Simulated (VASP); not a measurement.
The compound is InAs (space group P6_3mc, No. 186), taken as a cell listed in the Materials Project, as set up for an electronic-structure calculation.

```yaml
crystal:
  lattice:
    - [4.31140, 0.00000, 0.00000]
    - [-2.15570, 3.73378, 0.00000]
    - [0.00000, 0.00000, 7.08879]
  atoms:
    - { symbol: In, position: [0.33333, 0.66667, 0.00059] }
    - { symbol: In, position: [0.66667, 0.33333, 0.50059] }
    - { symbol: As, position: [0.33333, 0.66667, 0.37491] }
    - { symbol: As, position: [0.66667, 0.33333, 0.87491] }
```

Describe the stacking along c, with columns A (0, 0), B (1/3, 2/3), C (2/3, 1/3) of the hexagonal mesh.

In(B) – As(B) – In(C) – As(C) (four layers in 7.09 Å).

As layers alone: BC, the hexagonal close-packed type.

In: two tetrahedral sites in each hexagonal cell.

Polytype symbol 2H, the symbol of a tetrahedral polytype (number of double layers in the repeat and lattice).

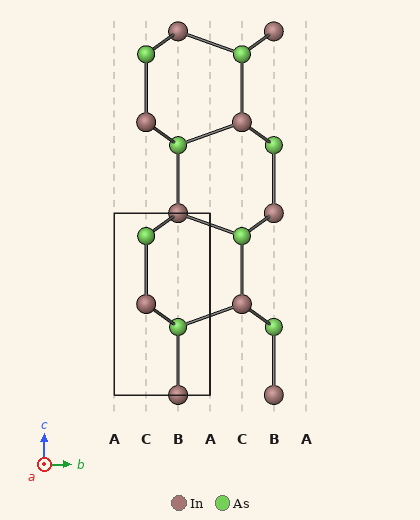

The picture looks along a close-packed row of the hexagonal mesh; c points upwards. The dashed lines mark the three columns A (0, 0), B (1/3, 2/3) and C (2/3, 1/3). The sequence starts with the first layer at or above the cell's origin.

Timing: the PBEsol single point behind this (4 atoms in its input) needed 38 s on one MPI rank of AMD EPYC 9R45 (Zen 5). Command: `mpirun -np 1 vasp_std > vasp.out`. The host was shared with other jobs, which can slow a run.
